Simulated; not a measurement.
**What a change does: single-point calculation on GaP**

System: GaP (F-43m, 2 atoms in the cell).
Method of run 1: Kohn-Sham DFT of a periodic cell, PBE, built-in PAW accurate, no spin polarisation.

The structure derives from an entry of the Crystallography Open Database. Text and figures count atoms from 1; the logs count them from 0 in places.

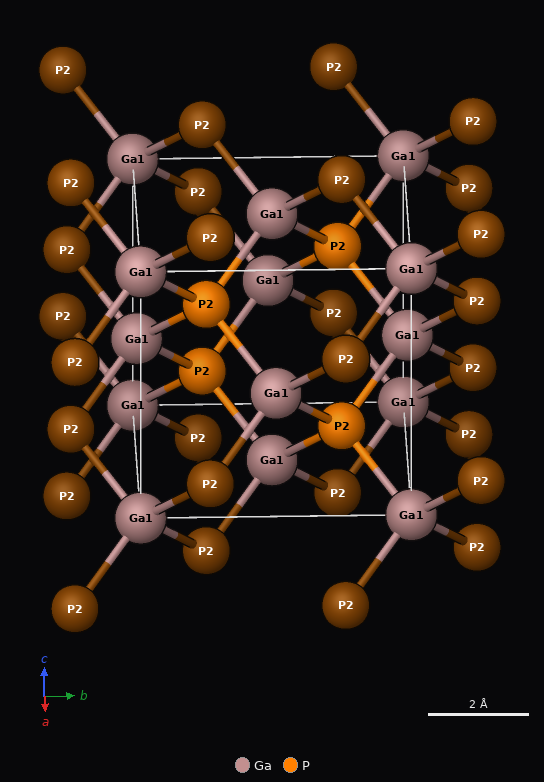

Figure 1. The input geometry (ball-and-stick view of the cell 4 times as large as that of the calculation, set on its symmetry axes, seen at an oblique angle; neighbours outside the cell are drawn fainter; atoms are numbered from 1 in the order of the input). Near neighbours in the crystal (not all of them lie inside the picture): Ga has 4 P at 2.36 Å; P has 4 Ga at 2.36 Å.

## Input, run 1
```yaml
crystal:
  lattice:
    - [0.0, 2.72525, 2.72525]
    - [2.72525, 0.0, 2.72525]
    - [2.72525, 2.72525, 0.0]
  atoms:
    - { symbol: Ga, position: [0.0, 0.0, 0.0] }
    - { symbol: P, position: [0.75, 0.75, 0.75] }
hamiltonian:
  xc: pbe
  pseudopotentials: { kind: paw, level: accurate }
kpoints:
  mp_grid: { grid: [8, 8, 8] }
scf:
  occupations: { method: fermi_dirac, width: 0.05 }
output:
  forces: true
  stress: true
  eigenvalues: true
```

Command:
```bash
dft run input.yaml --threads 2 --pin off --max-ram 5120MiB --backend cpu --events-out ev --progress --plain --runs-dir out
```

Hardware: 2 threads of Arm Neoverse V1, 24 GiB of memory available, shared host.

## Output, shortened to warnings, some set-up lines, iterations and results (run 1)
```
Basis set: ecut = 1300 eV, 4285 PW (Γ), exchange–correlation on 144×144×144 points (8 copies of the dense FFT grid, shifted against one another)
Symmetry: 24 space group operations
k-points: 29 of 512 (time reversal used)
Initial density: superposition of atomic densities (chi_scale 0.1, normalization cell, long waves kept (reshape's long-wave potential 0.00 eV rms))
[...]
SCF iter   1: F=—  HF=-9170.630378 eV  |F-HF|=—  |Δ(HF+E_count)|=         —  Δρ=3.88e-2  dr2=6.56e-1  ethr=3.10e-3  ⟨swp⟩=5.9  Hψ=2838  notcnv=0
SCF iter   2: F=—  HF=-9170.517595 eV  |F-HF|=—  |Δ(HF+E_count)|=   1.13e-1  Δρ=1.82e-2  dr2=8.69e-2  ethr=2.52e-3  ⟨swp⟩=2.7  Hψ=901  notcnv=0
SCF iter   3: F=—  HF=-9170.527516 eV  |F-HF|=—  |Δ(HF+E_count)|=   9.92e-3  Δρ=8.16e-3  dr2=1.52e-2  ethr=3.34e-4  ⟨swp⟩=3.8  Hψ=964  notcnv=0
SCF iter   4: F=—  HF=-9170.527807 eV  |F-HF|=—  |Δ(HF+E_count)|=   2.90e-4  Δρ=4.12e-3  dr2=2.09e-3  ethr=5.85e-5  ⟨swp⟩=2.9  Hψ=1009  notcnv=0
SCF iter   5: F=—  HF=-9170.527509 eV  |F-HF|=—  |Δ(HF+E_count)|=   2.97e-4  Δρ=5.25e-4  dr2=4.68e-5  ethr=8.05e-6  ⟨swp⟩=2.0  Hψ=861  notcnv=0
SCF iter   6: F=—  HF=-9170.527494 eV  |F-HF|=—  |Δ(HF+E_count)|=   1.58e-5  Δρ=6.21e-5  dr2=6.22e-7  ethr=1.80e-7  ⟨swp⟩=2.0  Hψ=593  notcnv=0
SCF iter   7: F=-9170.527495 eV  HF=-9170.527495 eV  |F-HF|=1.28e-8  |Δ(HF+E_count)|=   8.71e-7  Δρ=5.30e-6  dr2=1.22e-8  ethr=3.85e-10  ⟨swp⟩=7.2  Hψ=2608  notcnv=0
SCF 1 converged in 7 iterations: F = -9170.527495 eV  dr2 = 1.22e-8
SCF converged after 7 iterations
Free energy (F): -9170.527495 eV
Harris-Foulkes:  -9170.527495 eV  (|F-HF|=1.28e-8)
Internal energy: -9170.527495 eV  (E = F + TS)
E sigma→0 (E₀):  -9170.527495 eV
Fermi energy:    8.661628 eV
--- Per-component energies (eV) ---
  E_band       = -832.069549
  E_kinetic    = 854.284435
  E_local      = -9681.644170  (includes V_loc(G=0)·N_el)
  E_nonlocal   = 1825.888359
  E_hartree    = 3737.057603
  E_xc         = -277.442807
  E_vxc        = -270.553961  (∫ρ·V_xc dr)
  E_paw        = -2583.949990  (= ΣΔE_a, less E_core_relax)
  E_vpaw       = -1034.155269  (= ΣTr[D̂ρ^β], less what the cores' own moments, if any, meet on the grid)
  E_core_relax = -0.000699  (the energy of the cores' relaxation)
  E_aug_tail   = 0.000047  (compensation charges beyond the density's cutoff)
  E_ewald      = -3044.720272
  E_smearing   = -0.000000  (= −TS)
  E_closure    = 0.000000  (closes the sum)
  Σ components = -9170.527495   (vs F -9170.527495, Δ=0.00e0)
--- Forces (eV/Å), atoms counted from 1 ---
  atom   1  Ga    -0.00000000     0.00000000     0.00000000
  atom   2  P      0.00000000    -0.00000000     0.00000000
  max |Σ_I F_I| component: 3.24e-17 eV/Å
--- Stress (GPa, compression-positive) ---
        2.483843       0.000000       0.000000
       -0.000000       2.483843       0.000000
        0.000000       0.000000       2.483843
  P = ⅓ Tr σ = 2.4838 GPa (24.838 kbar)
```

The input of run 2 differs as follows (lines with − go, lines with + come):
```diff
-  pseudopotentials: { kind: paw, level: accurate }
+  pseudopotentials: { kind: paw }
-  mp_grid: { grid: [8, 8, 8] }
+  mp_grid: { grid: [15, 15, 15] }
```

How does run 2 compare with run 1?

The total energies belong to different models, so their difference says nothing on which is more stable or more accurate. The gap on the mesh goes from 1.64 to 1.61 eV. The SCF takes 6 iterations against 7. The default cutoff goes from 1300 to 420 eV with the change. The irreducible k-points go from 29 to 120. The plane waves at Γ go from 4285 to 749. On the same kind of shared host run 2 took about 0.69 times as long. The two runs start from different initial densities, which also moves the count.

## Output, shortened to warnings, some set-up lines, iterations and results (run 2)
```
Basis set: ecut = 420 eV, 749 PW (Γ), exchange–correlation on 54×54×54 points (8 copies of the dense FFT grid, shifted against one another)
Symmetry: 24 space group operations
k-points: 120 of 3375 (time reversal used)
Initial density: superposition of atomic densities (neutral atoms: chi_scale 0, normalization atom), corrected by the library's trained network
[...]
SCF iter   1: F=—  HF=-4539.551392 eV  |F-HF|=—  |Δ(HF+E_count)|=         —  Δρ=1.62e-3  dr2=1.47e-3  ethr=1.77e-3  ⟨swp⟩=6.2  Hψ=10284  notcnv=0
SCF iter   2: F=—  HF=-4539.550479 eV  |F-HF|=—  |Δ(HF+E_count)|=   9.13e-4  Δρ=1.32e-3  dr2=4.77e-4  ethr=8.16e-6  ⟨swp⟩=2.4  Hψ=3858  notcnv=0
SCF iter   3: F=—  HF=-4539.550275 eV  |F-HF|=—  |Δ(HF+E_count)|=   2.04e-4  Δρ=4.27e-4  dr2=5.71e-5  ethr=2.65e-6  ⟨swp⟩=2.1  Hψ=2518  notcnv=0
SCF iter   4: F=—  HF=-4539.550318 eV  |F-HF|=—  |Δ(HF+E_count)|=   4.34e-5  Δρ=1.17e-4  dr2=3.93e-6  ethr=3.17e-7  ⟨swp⟩=2.0  Hψ=2620  notcnv=0
SCF iter   5: F=—  HF=-4539.550320 eV  |F-HF|=—  |Δ(HF+E_count)|=   1.09e-6  Δρ=3.30e-5  dr2=3.98e-7  ethr=2.18e-8  ⟨swp⟩=2.0  Hψ=2653  notcnv=0
SCF iter   6: F=-4539.550320 eV  HF=-4539.550320 eV  |F-HF|=2.38e-8  |Δ(HF+E_count)|=   4.24e-7  Δρ=9.51e-6  dr2=2.26e-8  ethr=5.56e-10  ⟨swp⟩=7.0  Hψ=8430  notcnv=0
SCF 1 converged in 6 iterations: F = -4539.550320 eV  dr2 = 2.26e-8
SCF converged after 6 iterations
Free energy (F): -4539.550320 eV
Harris-Foulkes:  -4539.550320 eV  (|F-HF|=2.38e-8)
Internal energy: -4539.550320 eV  (E = F + TS)
E sigma→0 (E₀):  -4539.550320 eV
Fermi energy:    7.877570 eV
--- Per-component energies (eV) ---
  E_band       = -58.226784
  E_kinetic    = 186.302677
  E_local      = -2200.431622  (includes V_loc(G=0)·N_el)
  E_nonlocal   = 458.821032
  E_hartree    = 1017.529785
  E_xc         = -130.788137
  E_vxc        = -119.039900  (∫ρ·V_xc dr)
  E_paw        = -2558.339007  (= ΣΔE_a)
  E_vpaw       = -418.932391  (= ΣTr[D̂ρ^β])
  E_aug_tail   = -0.000104  (compensation charges beyond the density's cutoff)
  E_ewald      = -1312.644944
  E_smearing   = -0.000000  (= −TS)
  E_closure    = 0.000000  (closes the sum)
  Σ components = -4539.550320   (vs F -4539.550320, Δ=0.00e0)
--- Forces (eV/Å), atoms counted from 1 ---
  atom   1  Ga    -0.00000000     0.00000000     0.00000000
  atom   2  P      0.00000000    -0.00000000    -0.00000000
  max |Σ_I F_I| component: 1.30e-16 eV/Å
--- Stress (GPa, compression-positive) ---
        2.509690      -0.000000       0.000000
       -0.000000       2.509690       0.000000
       -0.000000       0.000000       2.509690
  P = ⅓ Tr σ = 2.5097 GPa (25.097 kbar)
```

## The two runs side by side

```tsv
quantity	run 1	run 2
outcome	converged	converged
free energy per atom (eV)	−4585.2637	−2269.7752
gap on the mesh (eV)	1.64	1.61
pressure (GPa)	2.48	2.51
largest force (eV/Å)	0.000	0.000
SCF iterations	7	6
irreducible k-points	29	120
plane waves at Γ	4285	749
wall time (shared host)	5.1 s	3.5 s
```
